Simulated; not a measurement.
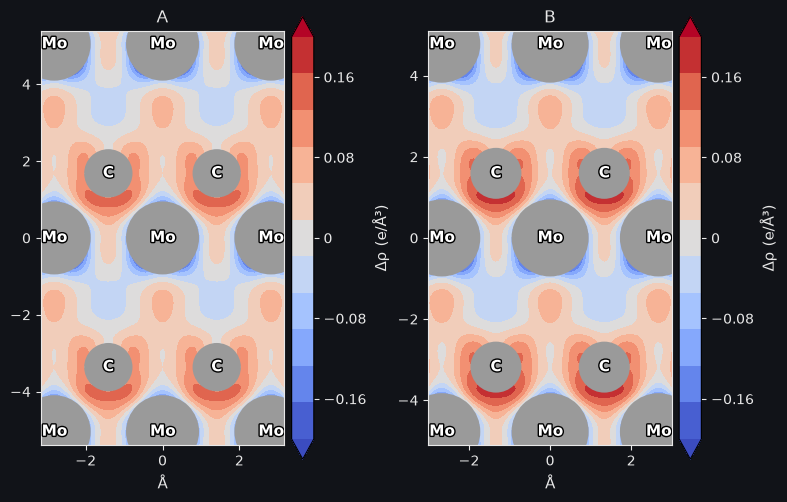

MoC: deformation density on the (110) plane of the conventional cell at two volumes, with the same fractional coordinates and one colour scale. Grey discs cover the cores.

Space group P-6m2. The cell comes from a database of computed structures, not from a measurement.

Computed with DFT PBE, scalar-relativistic, plane waves, PAW.

How do the two volumes compare, and how does the bonding charge respond?

A is the larger cell: B has 85 % of the volume of A.
- The pressure is 2 GPa in A and 83 GPa in B.
- Bader charges stay at Mo +1.27 and C −1.27 e.
- The rearranged charge is 0.30 e an atom in A and 0.30 e in B.

Timing: of two timed runs behind this, the shorter needed 22 s of wall time and the longer 25 s, on one thread of Intel Xeon Platinum 8259CL (Skylake/Cascade Lake). Shared hosts; development build.
